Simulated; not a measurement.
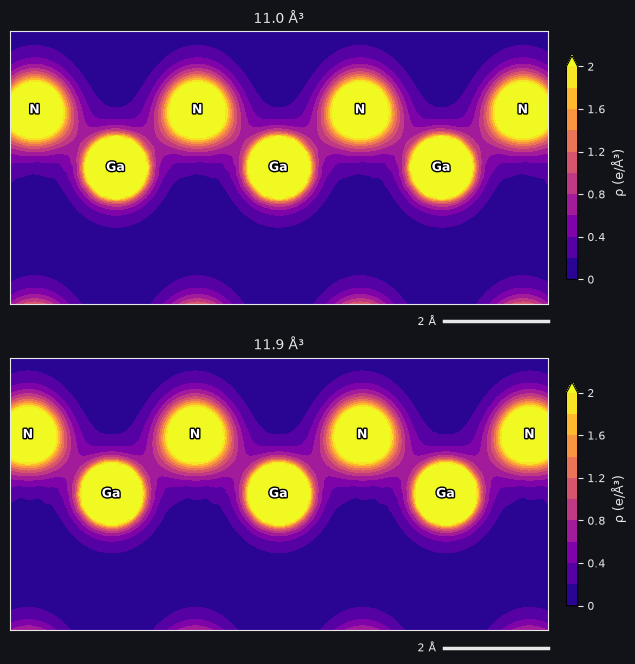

GaN. The valence charge density (pseudo) of cells scaled evenly to different volumes (given per atom above each panel), on the (101̄) plane of each (indices in the axes of the cell below), at one length scale and on one colour scale.

A structure from a database of computed crystals, not necessarily the ambient phase.

All numbers below come from Kohn-Sham DFT of a periodic cell, PBE, built-in PAW small core.

In a PAW calculation such maps are meaningful between the atoms, not at the nuclei.

The largest cell:

```
Ga N
1.0
     0.00000    2.28316    2.28316
     2.28316    0.00000    2.28316
     2.28316    2.28316    0.00000
Ga N
1 1
Direct
  0.00000 0.00000 0.00000
  0.25000 0.25000 0.25000
```

| volume (Å³/atom) | Ga–N contact in the plane (Å) | ρ at its midpoint (e/Å³) | pressure (GPa) | gap on the mesh (eV) | 
| --- | --- | --- | --- | --- |
| 10.99 | 1.925 | 0.775 | 13.7 | 1.98 | 
| 11.44 | 1.952 | ? | ? | ? | 
| 11.90 | 1.977 | 0.707 | −2.0 | 1.47 | 

**Estimate the missing row, and compare with the calculation.**

Over the known rows ln ρ falls by 1.77 per Å of Ga–N distance (the line through the two), which gives 0.739 e/Å³ at 1.952 Å; the calculation gives 0.739 e/Å³. For the pressure, a straight line in volume between the neighbouring rows gives 5.9 GPa; the calculation gives 5.0, lower because pressure rises ever faster on compression. For the gap on the mesh, a straight line in volume between the neighbouring rows gives 1.73 eV; the calculation gives 1.72.

Timing: 3 timed runs behind this (PBE single point; inputs of 2 atoms) needed 0.58 to 0.7 s of wall time each, on 2 threads of Intel Xeon Platinum 8581C (Emerald Rapids). Launch command: `dft run input.yaml --threads 2 --pin off --max-ram 5120MiB --backend cpu --events-out ev --progress --plain --runs-dir out`. The hosts were shared, and the program was a development build.
